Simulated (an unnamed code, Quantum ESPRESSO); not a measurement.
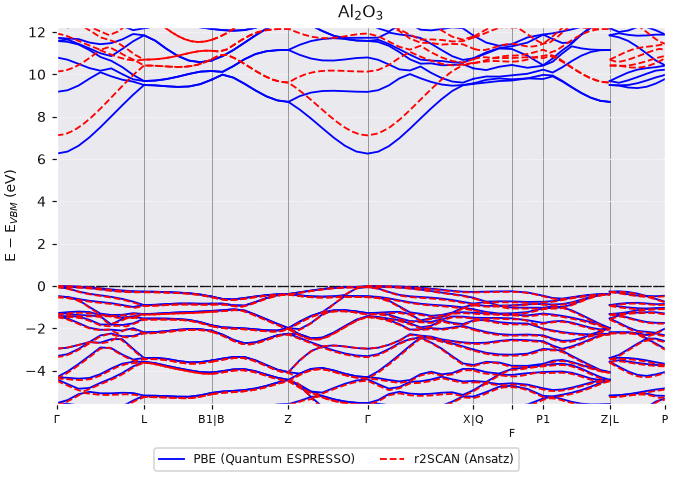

Band structures of corundum-type Al$_{2}$O$_{3}$, space group R-3c, 10 atoms in the primitive cell (a = 4.760 Å, c = 12.996 Å (hexagonal axes)), by two methods on the same cell. Each is counted from its own valence-band top.

> What changes from one method to the other?

PBE (Quantum ESPRESSO) gives a gap of 6.26 eV along the path and r2SCAN (unnamed code) gives a gap of 7.12 eV along the path.

Settings. PBE (Quantum ESPRESSO): SG15 PBE 1.2, no spin polarisation, no spin-orbit coupling, 7×7×7 k mesh, 1020 eV cutoff, Fermi-Dirac smearing of 0.05 eV (Quantum ESPRESSO 7.5). r2SCAN (unnamed code): unnamed-code PAW, no spin polarisation, no spin-orbit coupling, 7×7×7 k mesh, 500 eV cutoff, Fermi-Dirac smearing of 0.05 eV (unnamed code).

In reduced coordinates of the cell that was run, L is (0.5, 0, 0), B1 is (0.5, 0.234, −0.234), B is (0.766, 0.5, 0.234), Z is (0.5, 0.5, 0.5), X is (0.367, 0, −0.367), Q is (0.633, 0.367, 0), F is (0.5, 0.5, 0), P1 is (0.633, 0.633, 0.234) and P is (0.766, 0.367, 0.367). The two runs differ in program as well. LDA, GGA and most meta-GGA functionals understate gaps. r2SCAN (unnamed code): the PAW data sets were made with another functional.

Wall time with 10 atoms in the input: r2SCAN band structure in the unnamed code, 22 s on 4 threads of Intel Xeon at 2.5 GHz (Skylake/Cascade Lake). Time covers all that its run computed. The hosts were shared with other jobs. The unnamed code was a development build.
